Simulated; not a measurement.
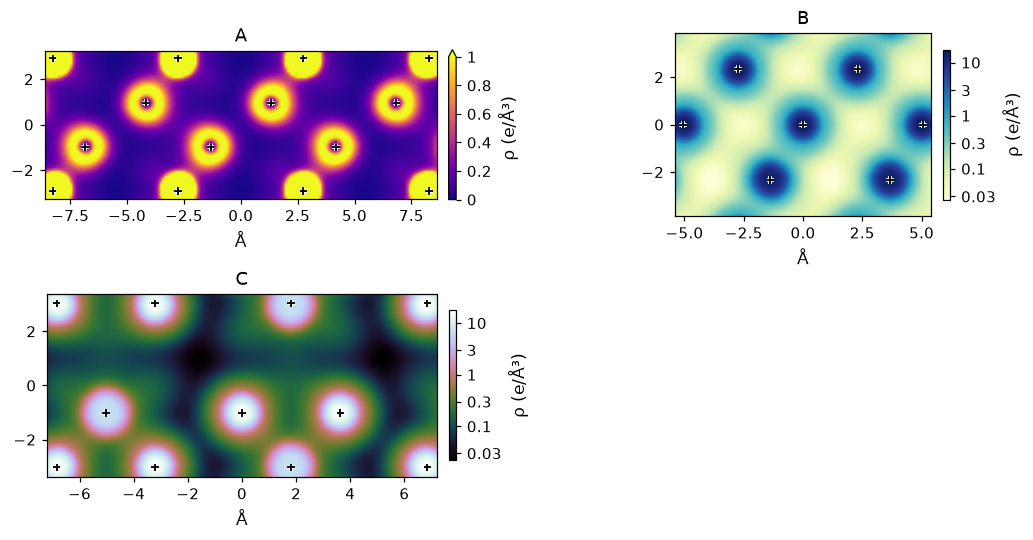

The valence electron density of 3 systems, each on a plane through atoms (crosses mark nuclei in the plane).

The calculation used DFT PBE+D3(BJ), scalar-relativistic, plane waves, PAW.

System 1: TiS₂, the (110) plane of the calculation cell. Space group P-3m1; a structure from a database of computed crystals, not necessarily the ambient phase; computed without spin polarisation.

```cif
data_structure
_symmetry_space_group_name_H-M 'P 1'
_symmetry_Int_Tables_number 1
_cell_length_a 3.3591
_cell_length_b 3.3591
_cell_length_c 16.5443
_cell_angle_alpha 90.000
_cell_angle_beta 90.000
_cell_angle_gamma 120.000
_cell_volume 161.66
loop_
_atom_site_label
_atom_site_type_symbol
_atom_site_fract_x
_atom_site_fract_y
_atom_site_fract_z
_atom_site_occupancy
Ti1 Ti 0.33333 0.66667 0.50000 1
Ti2 Ti 0.33333 0.66667 0.83337 1
Ti3 Ti 0.33333 0.66667 0.16663 1
S1 S 0.66667 0.33333 0.58637 1
S2 S 0.66667 0.33333 0.91973 1
S3 S 0.66667 0.33333 0.25300 1
S4 S 0.00000 0.00000 0.74700 1
S5 S 0.00000 0.00000 0.08027 1
S6 S 0.00000 0.00000 0.41363 1
```

System 2: Te₂Mo, the (110) plane of the conventional cell. Space group P6₃/mmc; computed without spin polarisation.

```cif
data_structure
_symmetry_space_group_name_H-M 'P 1'
_symmetry_Int_Tables_number 1
_cell_length_a 3.4964
_cell_length_b 3.4964
_cell_length_c 13.7017
_cell_angle_alpha 90.000
_cell_angle_beta 90.000
_cell_angle_gamma 120.000
_cell_volume 145.06
loop_
_atom_site_label
_atom_site_type_symbol
_atom_site_fract_x
_atom_site_fract_y
_atom_site_fract_z
_atom_site_occupancy
Te1 Te 0.33333 0.66667 0.61735 1
Te2 Te 0.66667 0.33333 0.11735 1
Te3 Te 0.33333 0.66667 0.88265 1
Te4 Te 0.66667 0.33333 0.38265 1
Mo1 Mo 0.33333 0.66667 0.25000 1
Mo2 Mo 0.66667 0.33333 0.75000 1
```

System 3: Te₂Pd, the (110) plane of the conventional cell. Space group P-3m1.

Question: Which map belongs to which system?

Answer: Panel A is system 1, TiS₂: the plane holds Ti and S. Ti–S (2.41 Å): ρ is about 0.49 e/Å³ halfway. Panel B is system 3, Te₂Pd: the plane holds Te and Pd. Te–Pd (2.71 Å): ρ at the midpoint is about 0.41 e/Å³. Panel C is system 2, Te₂Mo: the plane holds Te and Mo. Te–Mo (2.72 Å): ρ at the midpoint is about 0.45 e/Å³.

Wall times: PBE+D3(BJ) single point (6 atoms), 26 s on 4 threads; PBE+D3(BJ) cell relaxation (2 runs, 3 to 9 atoms), 2.4 to 62 s each on 1 to 8 threads. They ran on Arm Neoverse V1 or Intel Xeon Platinum 8488C (Sapphire Rapids), where recorded. Launch command of the longest: `dft run input.yaml --threads 1 --pin off --max-ram 2560MiB --backend cpu --events-out ev --progress --plain --runs-dir out`. Each time covers all that its run computed. Some hosts were shared, and the program was a development build.
